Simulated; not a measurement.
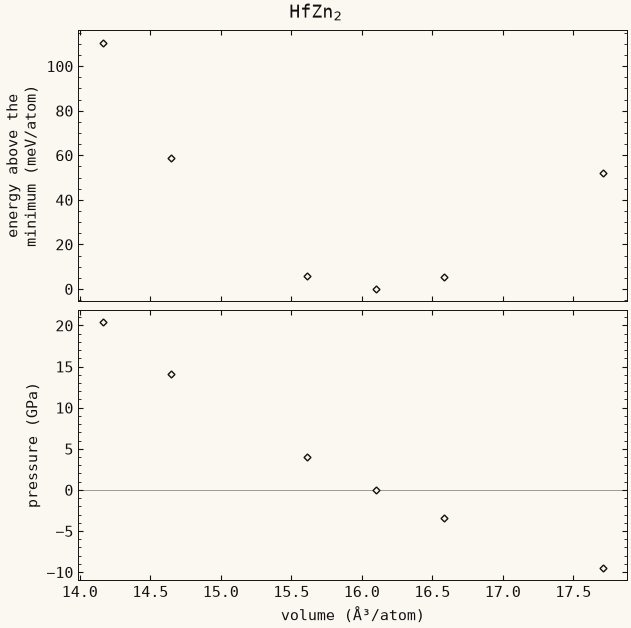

The plot gives the computed energy above the minimum and pressure against volume for HfZn₂, space group Fd-3m (No. 227).

Starting cell:
```
Hf Zn
1.0
     0.00000    3.64159    3.64159
     3.64159    0.00000    3.64159
     3.64159    3.64159    0.00000
Hf Zn
2 4
Direct
  0.50000 0.50000 0.50000
  0.75000 0.75000 0.75000
  0.12500 0.12500 0.12500
  0.62500 0.12500 0.12500
  0.12500 0.12500 0.62500
  0.12500 0.62500 0.12500
```

Calculation: third-order Birch-Murnaghan fit to density functional energies at scaled volumes of the given relaxed cell, shape and atoms relaxed at each volume (as far as symmetry leaves them free); energies count from the fitted minimum; plane waves with PAW datasets, Γ-centred k mesh. Level: r2SCAN, no spin polarisation.

```csv
setting,value
wave cutoff,500 eV
k mesh,8×8×8
occupations,Gaussian
smearing width,0.1 eV
```

The points at volume 15.131 Å³/atom and 17.063 Å³/atom are left out of the plot. What values does the calculation give there?

```
volume (Å³/atom)  energy above the minimum (meV/atom)  pressure (GPa)
          15.131                                 24.7            8.60
          17.063                                 19.9           -6.31
```

Wall times with 6 atoms in the input, where recorded: r2SCAN single point (7 runs), 7.1 to 20 s each; r2SCAN cell relaxation, 61 s. They ran on one thread of AMD EPYC 9R45 (Zen 5) or Intel Xeon Platinum 8488C (Sapphire Rapids). The times give a sense of scale, and aren't a controlled comparison. The hosts were shared, and the program was a development build.
